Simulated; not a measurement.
System: PrTl.

The calculation's input:

```
crystal:
  lattice:
    - [3.9156306, 0.0, 0.0]
    - [0.0, 3.9156306, 0.0]
    - [0.0, 0.0, 3.9156306]
  atoms:
    - { symbol: Tl, position: [0.5, 0.5, 0.5] }
    - { symbol: Pr, position: [0.0, 0.0, 0.0], spin: 2.0 }
hamiltonian:
  xc: pbe
  pseudopotentials: { kind: paw }
magnetization:
  spin_polarized: true
kpoints:
  mp_grid: { grid: [7, 7, 7] }
scf:
  occupations: { method: fermi_dirac, width: 0.05 }
output:
  forces: true
  stress: true
  eigenvalues: true
  write_density: true
  write_potential: true
  elf: true
  volumetric_format: npy
```

Launched as:

```sh
dft run input.yaml --threads 2 --pin off --max-ram 5120MiB --backend cpu --events-out ev --progress --plain --runs-dir out
```

Below, planes, directions and counts refer to the conventional cell (a = 3.92 Å, b = 3.92 Å, c = 3.92 Å, α = 90.00°, β = 90.00°, γ = 90.00°).

Space group Pm-3m; a cell that goes back to a database of computed crystals (as listed there, or changed since), not necessarily the ambient phase; the SCF solution may not be the lowest one; no Hubbard U on the f states and no spin–orbit coupling; the program warned that a lower state may break the symmetry and an open shell was started evenly filled; spin-polarised.

The calculation used Kohn-Sham DFT of a periodic cell, PBE, built-in PAW.

### What can the converged valence pseudo-density and spin density tell about the bonding?

Pr–Tl (3.39 Å): ρ at the midpoint is about 0.14 e/Å³.
The largest spin moments sit on Pr: +2.5 μB in one cell of 2 atoms, with smaller moments on Tl (up to +0.05 μB): parallel main moments, as the calculation's own cell holds one site of this kind. The cell of the calculation (2 atoms) carries 2.9 μB of net spin moment.

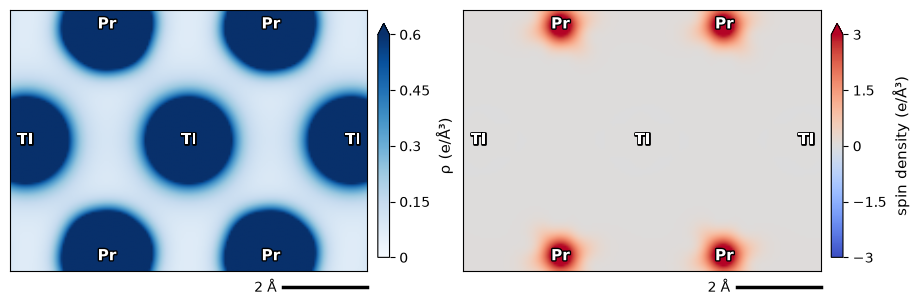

Computed valence pseudo-density and spin density on the (101̄) plane of the conventional cell, in this order. 

Run time: the PBE single point behind this (2 atoms in its input) needed 32 s of wall time on 2 threads of Intel Xeon at 2.7 GHz, with a peak memory of 0.44 GiB. The host was shared, and the program was a development build.
